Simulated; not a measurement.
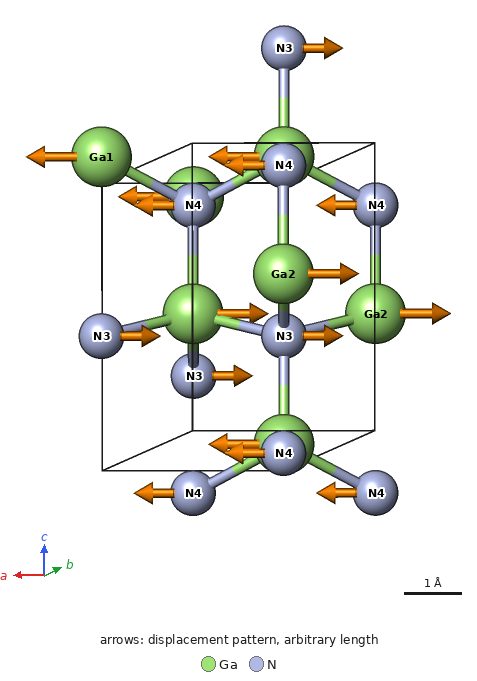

The lowest optical mode of a crystal of GaN, space group P6₃mc (No. 186), at the zone centre. The orange arrows give the relative displacements of the atoms. Style: ball-and-stick. Shown: the cell of the calculation, from a free direction.

Level of theory: DFT PBE, scalar-relativistic, plane waves, PAW.

Input
```yaml
crystal:
  lattice:
    - [3.2183866814, 0.0, 0.0]
    - [-1.6091933407, 2.7872046253, 0.0]
    - [0.0, 0.0, 5.2432255581]
  atoms:
    - { symbol: Ga, position: [0.3333333333, 0.6666666667, -0.0008633688] }
    - { symbol: Ga, position: [0.6666666667, 0.3333333333, 0.4991366312] }
    - { symbol: "N", position: [0.3333333333, 0.6666666667, 0.3758633688] }
    - { symbol: "N", position: [0.6666666667, 0.3333333333, 0.8758633688] }
basis:
  ecutwfc: 420
kpoints:
  mp_grid: { grid: [12, 12, 6] }
hamiltonian:
  xc: pbe
scf:
  occupations: { method: fixed }
output:
  eigenvalues: true
phonons:
  method: dfpt
  dielectric: true
  rigid_motions: translations
  eigenvectors: true
```

Launched with:
```bash
dft run input.yaml --threads 1 --pin off --max-ram 3072MiB --backend cpu --events-out ev --progress --plain --runs-dir out
```

Frequencies are those without the non-analytic (LO–TO) term.

Q: Is this crystal at a minimum with respect to the drawn distortion?

A: Yes: this softest mode has a real frequency, and so have all others here. That speaks for this wave vector alone: the rest of the zone wasn't checked in this run. This is the E₂ mode (doubly degenerate; one member of the set is drawn) at 136 cm⁻¹, the lowest optical level, Raman-active by symmetry. All motion is along a; atoms of one kind move against one another, with no net shift of any sublattice; it mainly bends the Ga–N bonds; the kinetic energy is shared as Ga 89 %, N 11 %.

The PBE phonon run behind this took 7.8 min on one thread of Arm Neoverse V1, with a peak memory of 1.4 GiB. The host was shared with other jobs. The program was a development build.
